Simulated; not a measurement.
Take the following structure.

```
K
1.0
     4.76240    0.00000    0.00000
    -2.38120    4.12436    0.00000
     0.00000    0.00000    7.82997
K
2
Direct
  0.32844 0.66740 0.25476
  0.66104 0.32844 0.75000
```

### Give a crystallographic description of this input.

The element is potassium. Strictly the space group is P-1 (No. 2, within 0.01 Å). It is a distorted form of a primitive hexagonal structure, space group P6_3/mmc (No. 194) within 0.25 Å: hexagonal close-packed (Mg type). The cell holds two atoms.

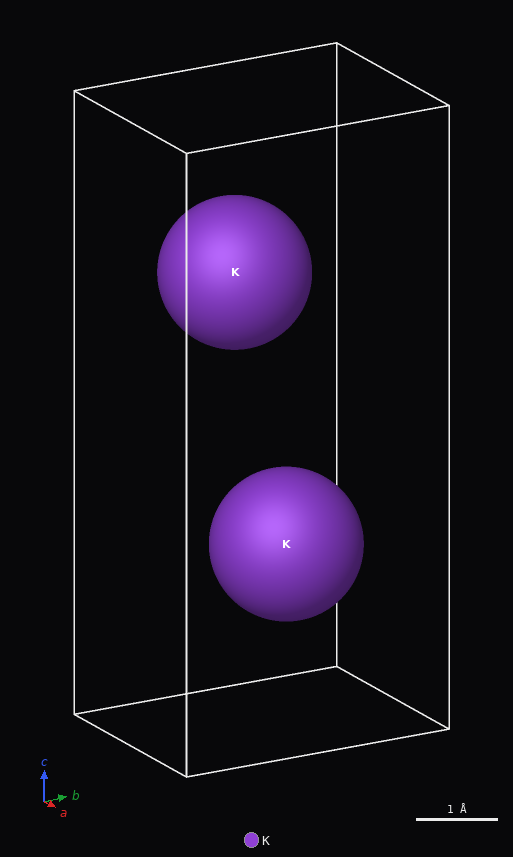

Figure: spheres-only view slightly off an axis. Atoms at the boundary of the unit cell (the box) are drawn once for each face, edge or corner they touch. Colours: potassium purple.

Provenance: a structure listed in the Materials Project. The cell was then strained or its atoms displaced on purpose. It was the input of a calculation with the program.

The PBE single point behind this (2 atoms in its input) took 56 s of wall time on one thread (processor not recorded). The command was `dft run input.yaml --threads 1 --pin off --max-ram 1331MiB --backend cpu --events-out ev --progress --plain --runs-dir out`. The program was a development build.
